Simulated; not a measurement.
Scan of the k-point mesh.
ZnCdSe$_{2}$ (R3m, 4 atoms in the cell); DFT PBE, scalar-relativistic, plane waves, PAW; cutoff 420 eV, Gaussian smearing of 0.02 eV.
ΔE is the free energy less its value at the densest setting, 12×12×12.
Dashed lines or grey bands mark the tolerance: 1 meV/atom and 0.1 GPa.
Values: 3×3×3, 6×6×6, 9×9×9 and 12×12×12.

Question: How do the results converge (to 1 meV/atom and 0.1 GPa)?

Answer: The free energy is within 1 meV/atom of the densest setting's value from 9×9×9 on. It is off by 56 meV/atom at 3×3×3 and 1.3 meV/atom at 6×6×6 (always above it). The pressure is within 0.1 GPa of the densest setting's value from 6×6×6 on. It is 0.16 GPa at 3×3×3 and −0.26 GPa at 12×12×12. The system has a gap, so the error falls steeply with the mesh.

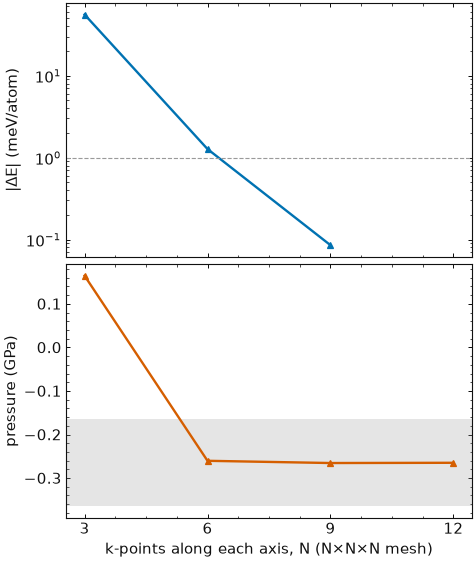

Time and hardware: 4 timed runs behind this (PBE single point; inputs of 4 atoms) took 1 to 19 s of wall time each, on 2 threads (processor not recorded). The program was a development build.
